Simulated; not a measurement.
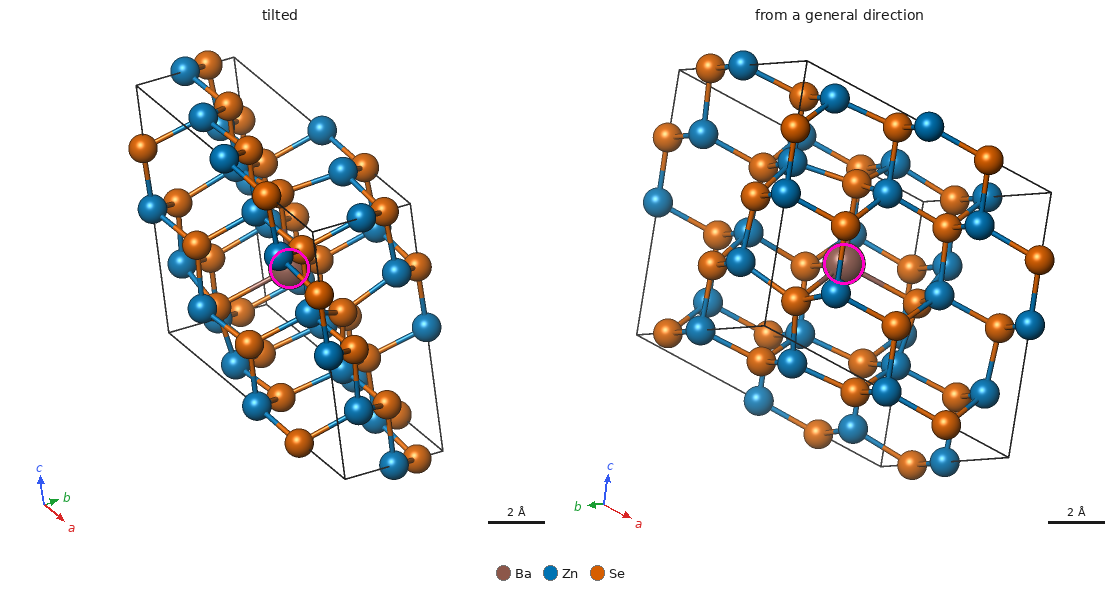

The image is a ball-and-stick drawing of a crystal, viewed slightly off an axis and from a general direction. Lines trace the edges of the supercell. The host is ZnSe, in a cell of 32 sites, and the cell is neutral. A ring marks the defect's site.

**How does this supercell depart from the perfect host?**

Barium on a zinc site (a substitutional impurity). It is bonded to four Se in a tetrahedral arrangement at about 3.0 Å.

The atoms were relaxed in the host's cell with DFT PBE, scalar-relativistic, plane waves, PAW.

Time and hardware: the PBE relaxation behind this (32 atoms in its input) needed 82 s on 8 threads of Arm Neoverse V1, with a peak memory of 2.3 GiB. The machine was shared, so the time is rough. The program was a development build.
